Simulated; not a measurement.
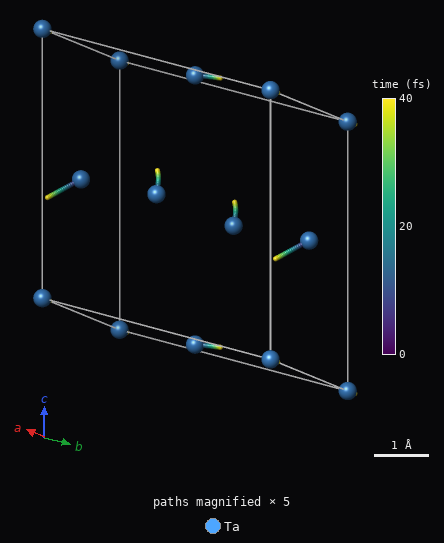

First-principles dynamics of a 4-atom cell of Ta (set up in Fm-3m), 40 fs long. Dots mark each atom's position at evenly spaced times, coloured by time; spheres stand at the starting positions. The excursions are magnified 5 times. Seen from a free direction in the reduced simulation cell.

Level of theory: DFT, LDA, PAW with the program's default frozen-core files, scalar-relativistic. Set-up: plane-wave cutoff 420 eV; k-point mesh 4 × 4 × 8; Fermi-Dirac smearing 0.08 eV; constant energy (NVE); velocities drawn for 800 K; time step 2 fs.

How do the atoms move?

Answer. Root-mean-square distances from the starting positions over the second half, with the common drift of all atoms taken out: Ta 0.08 Å. The run lasts only 40 fs, too short to tell vibration from diffusion. The mean temperature in the second half is 560 K (standard deviation 76 K). The potential energy still changes at the end, so equilibrium isn't shown. The potential energy in the second half lies on average 23.3 meV per atom above the first frame. The mean pressure there is −8.5 GPa.

The run behind this (4 atoms in its input) needed 28 s of wall time on 2 threads of AMD EPYC 9R45 (Zen 5), with a peak memory of 0.52 GiB. Launch command: `dft run input.yaml --threads 2 --pin off --max-ram 4096MiB --backend cpu --events-out ev --progress --plain --runs-dir out`. The host was shared with other jobs. The program was a development build.
